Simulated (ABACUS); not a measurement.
**Electronic-structure run, with input and output: Rh (part 2 of 2)**

The same run, continued: Rh (Fm-3m, 1 atom in the cell); Kohn-Sham DFT of a periodic cell, revTPSS, SG15 ONCV 1.2 PBE, no spin polarisation (ABACUS 3.10.1); cutoff 1401.39 eV, 8×8×8 k-mesh, fermi-dirac of 0.05 eV. The structure derives from an entry of the Crystallography Open Database.

Geometry of the input (Å; fractional positions):
```
0.0000  1.8979  1.8979
1.8979  0.0000  1.8979
1.8979  1.8979  0.0000
Rh 0.0000  0.0000  0.0000
```

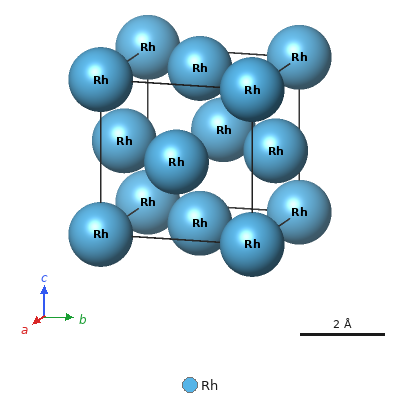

Fig. 1: The structure (spheres-only view of the cell 4 times as large as that of the calculation, set on its symmetry axes, seen slightly off an axis).

What the program printed, continued
```
 The lattice vectors have been changed (STRU_SIMPLE.cif)

(for optimal symmetric configuration:)
                             BRAVAIS TYPE = 3
                     BRAVAIS LATTICE NAME = 03. Cubic F (face-centered)
                                    ibrav = 3
                                    IBRAV = 3
                                  BRAVAIS = FACE CENTERED CUBIC
                       LATTICE CONSTANT A = 3.7957
Original cell was already a primitive cell.
                        ROTATION MATRICES = 48
              PURE POINT GROUP OPERATIONS = 48
                   SPACE GROUP OPERATIONS = 48
                              POINT GROUP = O_h
               POINT GROUP IN SPACE GROUP = O_h

 SETUP K-POINTS
                                    nspin = 1
                   Input type of k points = Monkhorst-Pack(Gamma)
                                   nkstot = 512
                       right hand lattice = 1
(for reciprocal lattice: )
                             BRAVAIS TYPE = 2
                     BRAVAIS LATTICE NAME = 02. Cubic I (body-centered)
                                    ibrav = 2
                       right hand lattice = 1
(for k-lattice: )
                             BRAVAIS TYPE = 2
                     BRAVAIS LATTICE NAME = 02. Cubic I (body-centered)
                                    ibrav = 2
                       right hand lattice = 1
                        ROTATION MATRICES = 48
                               nkstot_ibz = 29
K-POINTS REDUCTION ACCORDING TO SYMMETRY
     IBZ    DIRECT_X    DIRECT_Y    DIRECT_Z  WEIGHT  ibz2bz
       1  0.00000000  0.00000000  0.00000000  0.0020       0
       2  0.12500000  0.12500000  0.12500000  0.0156       1
       3  0.25000000  0.25000000  0.25000000  0.0156       2
       4  0.37500000  0.37500000  0.37500000  0.0156       3
       5  0.50000000  0.50000000  0.50000000  0.0078       4
       6  0.12500000  0.12500000  0.00000000  0.0117       9
       7  0.25000000  0.25000000  0.12500000  0.0469      10
       8  0.37500000  0.37500000  0.25000000  0.0469      11
       9  0.50000000  0.50000000  0.37500000  0.0469      12
      10  0.50000000  0.37500000  0.37500000  0.0469      13
      11  0.37500000  0.25000000  0.25000000  0.0469      14
      12  0.12500000  0.12500000  0.25000000  0.0234      15
      13  0.25000000  0.25000000  0.00000000  0.0117      18
      14  0.37500000  0.37500000  0.12500000  0.0469      19
      15  0.50000000  0.50000000  0.25000000  0.0469      20
      16 -0.37500000  0.37500000  0.37500000  0.0469      21
      17  0.50000000  0.25000000  0.25000000  0.0234      22
      18  0.37500000  0.37500000  0.00000000  0.0117      27
      19  0.50000000  0.50000000  0.12500000  0.0469      28
      20 -0.25000000  0.37500000  0.37500000  0.0234      29
      21  0.50000000  0.50000000  0.00000000  0.0059      36
      22  0.37500000  0.25000000  0.12500000  0.0469      83
      23  0.50000000  0.37500000  0.25000000  0.0938      84
      24  0.50000000  0.37500000 -0.37500000  0.0469      85
      25  0.50000000  0.37500000  0.12500000  0.0469      92
      26  0.50000000  0.37500000 -0.25000000  0.0938      93
      27 -0.37500000  0.37500000  0.25000000  0.0469      94
      28 -0.12500000  0.50000000  0.37500000  0.0234     101
      29  0.50000000  0.25000000 -0.25000000  0.0117     166

                               nkstot now = 29
[... K-POINTS DIRECT COORDINATES: 29 rows ...]

           k-point number in this process = 29
       minimum distributed K point number = 29
[... stars of the k points ...]

[... K-POINTS CARTESIAN COORDINATES: 29 rows ...]

[... K-POINTS DIRECT COORDINATES: 29 rows ...]

 SETUP PLANE WAVES FOR WAVE FUNCTIONS
     energy cutoff for wavefunc (unit:Ry) = 103
              fft grid for wave functions = [ 36, 36, 36 ]
                    number of plane waves = 2229
                         number of sticks = 223

 PARALLEL PW FOR WAVE FUNCTIONS
     PROC   COLUMNS(POT)             PW
        1             55            557
        2             56            556
        3             56            558
        4             56            558
 --------------- sum -------------------
        4            223           2229

 SETUP NONLOCAL PSEUDOPOTENTIALS IN PLANE WAVE BASIS
 Rh non-local projectors:
 projector 1 L=0
 projector 2 L=0
 projector 3 L=1
 projector 4 L=1
 projector 5 L=2
 projector 6 L=2
      TOTAL NUMBER OF NONLOCAL PROJECTORS = 18

 Init Non-Local PseudoPotential table :
 Init Non-Local-Pseudopotential done.

                                     npwx = 419

 -------------------------------------------
 SELF-CONSISTENT
 -------------------------------------------
                                 init_chg = atomic

 PW ALGORITHM --------------- ION=   1  ELEC=   1--------------------------------
 Notice: Threshold on eigenvalues was too large.
 hsover_error=0.17 > DRHO=0.020848
 Origin diag ethr = 0.01
 New diag ethr = 0.000122636

 Density error is 0.0187311512895
                          Error Threshold = 0.000122635553709
----------------------------------------------------------
     Energy           Rydberg                 eV
----------------------------------------------------------
 E_KohnSham     -216.8618985411      -2950.5574992575
 E_Harris       -217.5302846459      -2959.6513587460
 E_Fermi        1.7651720142         24.0163973437
----------------------------------------------------------

 PW ALGORITHM --------------- ION=   1  ELEC=   2--------------------------------

 Density error is 0.00411973853586
                          Error Threshold = 0.000110183242879
----------------------------------------------------------
     Energy           Rydberg                 eV
----------------------------------------------------------
 E_KohnSham     -216.8865763309      -2950.8932578120
 E_Harris       -216.2302855250      -2941.9639633070
 E_Fermi        1.7058313766         23.2090265493
----------------------------------------------------------

 PW ALGORITHM --------------- ION=   1  ELEC=   3--------------------------------

 Density error is 0.000101400440124
                          Error Threshold = 2.42337560933e-05
----------------------------------------------------------
     Energy           Rydberg                 eV
----------------------------------------------------------
 E_KohnSham     -216.8916302643      -2950.9620201038
 E_Harris       -216.9025799708      -2951.1109985037
 E_Fermi        1.7222086032         23.4318501484
----------------------------------------------------------

 PW ALGORITHM --------------- ION=   1  ELEC=   4--------------------------------

 Density error is 4.51491849331e-05
                          Error Threshold = 5.96473177202e-07
----------------------------------------------------------
     Energy           Rydberg                 eV
----------------------------------------------------------
 E_KohnSham     -216.8918745047      -2950.9653431651
 E_Harris       -216.9363376063      -2951.5702946974
 E_Fermi        1.7224967667         23.4357708138
----------------------------------------------------------

 PW ALGORITHM --------------- ION=   1  ELEC=   5--------------------------------

 Density error is 5.40091704827e-06
                          Error Threshold = 2.65583440783e-07
----------------------------------------------------------
     Energy           Rydberg                 eV
----------------------------------------------------------
 E_KohnSham     -216.8918831854      -2950.9654612718
 E_Harris       -216.8696143777      -2950.6624785990
 E_Fermi        1.7203756072         23.4069109584
----------------------------------------------------------

 PW ALGORITHM --------------- ION=   1  ELEC=   6--------------------------------

 Density error is 2.98797143912e-09
                          Error Threshold = 3.17701002839e-08
----------------------------------------------------------
     Energy           Rydberg                 eV
----------------------------------------------------------
 E_KohnSham     -216.8918844309      -2950.9654782173
 E_KS(sigma->0) -216.8913527510      -2950.9582443422
 E_Harris       -216.8918986118      -2950.9656711588
 E_band         -5.2394505117        -71.2863813482
 E_one_elec     -44.3026627854       -602.7686504536
 E_Hartree      33.8979201673        461.2048646239
 E_xc           -21.7578050863       -296.0301251472
 E_Ewald        -184.7282733668      -2513.3570994901
 E_entropy(-TS) -0.0010633597        -0.0144677503
 E_descf        0.0000000000         0.0000000000
 E_exx          0.0000000000         0.0000000000
 E_Fermi        1.7209781868         23.4151094745
----------------------------------------------------------

 charge density convergence is achieved
 final etot is -2950.9654782 eV
 EFERMI = 23.415109474 eV
The vacuum level is 22.605638465 eV

 STATE ENERGY(eV) AND OCCUPATIONS    NSPIN == 1
 1/29 kpoint (Cartesian) = 0.0000 0.0000 0.0000 (404 pws)
       1       -55.8633     0.00390625
       2       -23.2587     0.00390625
       3       -23.2587     0.00390625
       4       -23.2587     0.00390625
       5        15.3428     0.00390625
       6        20.2770     0.00390625
       7        20.2770     0.00390625
       8        20.2770     0.00390625
       9        22.3647     0.00390625
      10        22.3647     0.00390625
      11        39.6086        0.00000
      12        45.1541        0.00000
      13        45.1541        0.00000
      14        45.1541        0.00000
      15        50.2142        0.00000
      16        55.6934        0.00000
      17        55.6934        0.00000
      18        55.6934        0.00000
      19        62.4790        0.00000

 2/29 kpoint (Cartesian) = 0.032932 0.032932 0.032932 (403 pws)
       1       -55.8463      0.0312500
       2       -23.3721      0.0312500
       3       -23.2741      0.0312500
       4       -23.2741      0.0312500
       5        15.9488      0.0312500
       6        20.0378      0.0312500
       7        20.4955      0.0312500
       8        20.4955      0.0312500
       9        22.2640      0.0312500
      10        22.2640      0.0312500
      11        40.4097        0.00000
      12        42.4328        0.00000
      13        46.0216        0.00000
      14        46.0216        0.00000
      15        51.6053        0.00000
      16        54.0691        0.00000
      17        54.0691        0.00000
      18        55.0467        0.00000
      19        61.1579        0.00000

 3/29 kpoint (Cartesian) = 0.065864 0.065864 0.065864 (410 pws)
       1       -55.8052      0.0312500
       2       -23.6416      0.0312500
       3       -23.3110      0.0312500
       4       -23.3110      0.0312500
       5        17.1388      0.0312500
       6        20.1399      0.0312500
       7        20.6318      0.0312500
       8        20.6318      0.0312500
       9        22.5428      0.0312500
      10        22.5428      0.0312500
      11        38.5684        0.00000
      12        41.1336        0.00000
      13        48.0036        0.00000
      14        48.0036        0.00000
      15        49.7266        0.00000
      16        50.4726        0.00000
      17        50.4726        0.00000
      18        60.9552        0.00000
      19        60.9579        0.00000

 4/29 kpoint (Cartesian) = 0.098796 0.098796 0.098796 (410 pws)
       1       -55.7637      0.0312500
       2       -23.9049      0.0312500
       3       -23.3477      0.0312500
       4       -23.3477      0.0312500
       5        17.3084      0.0312500
       6        20.3337      0.0312500
       7        20.3337      0.0312500
       8        22.2384      0.0312500
       9        23.4713     0.00766656
      10        23.4713     0.00766656
      11        34.5576        0.00000
      12        39.7417        0.00000
      13        46.4313        0.00000
      14        46.4313        0.00000
      15        51.0495        0.00000
      16        51.0495        0.00000
      17        52.4817        0.00000
      18        61.9951        0.00000
      19        61.9951        0.00000

 5/29 kpoint (Cartesian) = 0.13173 0.13173 0.13173 (412 pws)
       1       -55.7465      0.0156250
       2       -24.0123      0.0156250
       3       -23.3629      0.0156250
       4       -23.3629      0.0156250
       5        17.1815      0.0156250
       6        20.1702      0.0156250
       7        20.1702      0.0156250
       8        23.9756    2.11422e-07
       9        23.9756    2.11422e-07
      10        24.0672    3.38897e-08
      11        32.1327    2.97844e-78
      12        39.0227        0.00000
      13        45.1152        0.00000
      14        45.1152        0.00000
      15        52.0809        0.00000
      16        52.0809        0.00000
      17        55.5128        0.00000
      18        62.3525        0.00000
      19        63.0513        0.00000

 6/29 kpoint (Cartesian) = 0.0000 0.0000 0.065864 (407 pws)
       1       -55.8407      0.0234375
       2       -23.3685      0.0234375
       3       -23.2997      0.0234375
       4       -23.2997      0.0234375
       5        16.1520      0.0234375
       6        19.7475      0.0234375
       7        20.7114      0.0234375
       8        20.7114      0.0234375
       9        21.8193      0.0234375
      10        22.5728      0.0234375
      11        40.7677        0.00000
      12        43.2398        0.00000
      13        45.0143        0.00000
      14        45.0143        0.00000
      15        53.0487        0.00000
      16        53.0487        0.00000
      17        54.6586        0.00000
      18        56.2894        0.00000
      19        56.4625        0.00000

[... levels at 23 further k points ...]

------------------------------------------------------------------------------------------
 TOTAL-FORCE (eV/Angstrom)
------------------------------------------------------------------------------------------
                       Rh1         0.0000000000         0.0000000000         0.0000000000
------------------------------------------------------------------------------------------

----------------------------------------------------------------
 TOTAL-STRESS (KBAR)
----------------------------------------------------------------
       -20.5010129126        -0.0000000000        -0.0000000000
         0.0000000000       -20.5010129126         0.0000000000
        -0.0000000000        -0.0000000000       -20.5010129126
----------------------------------------------------------------
 TOTAL-PRESSURE: -20.501013 KBAR

 --------------------------------------------
 !FINAL_ETOT_IS -2950.9654782173010972 eV
 --------------------------------------------
```
